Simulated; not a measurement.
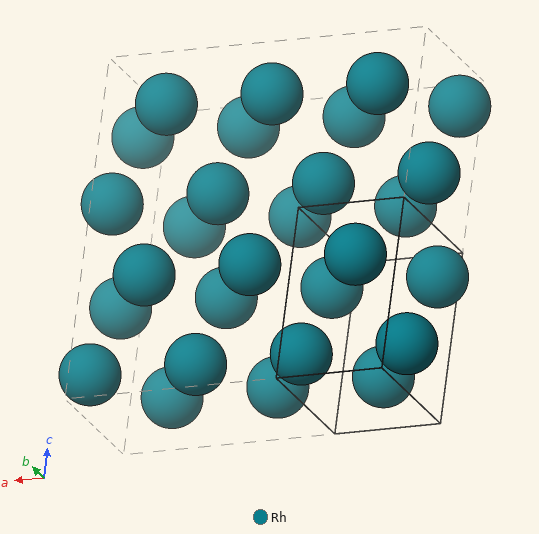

A spheres-only picture of a crystal structure, seen from a general direction. One conventional unit cell is drawn solid; the view covers 3×1×2 cells.

Rh, space group C2/c (No. 15), a = 2.73 Å, b = 4.72 Å, c = 4.39 Å, α = 90.00°, β = 97.51°, γ = 90.00°.

Results below were computed with an electronic-structure code, DFT PBE, scalar-relativistic, plane waves, PAW; the settings were E_cut = 420 eV, k-points about 0.11 Å⁻¹ apart, Gaussian smearing of 0.15 eV, no spin polarisation.

### Is it conducting or gapped at this level?

No gap: in this calculation bands cross the Fermi level.

### What is the pressure at this volume?

The computed pressure is 3.4 GPa (compressed: it would expand). The stress isn't hydrostatic: its largest component is 9.7 GPa in size.

It derives from a structure listed in the Materials Project. The cell was then strained or its atoms displaced on purpose. The program was used for an electronic-structure calculation on it.

Time and hardware: the PBE single point behind this (2 atoms in its input) took 26 s of wall time on one thread of Intel Xeon Gold 6455B (Sapphire Rapids), with a peak memory of 1.2 GiB. The host was shared, so the time is rough. The program was a development build.
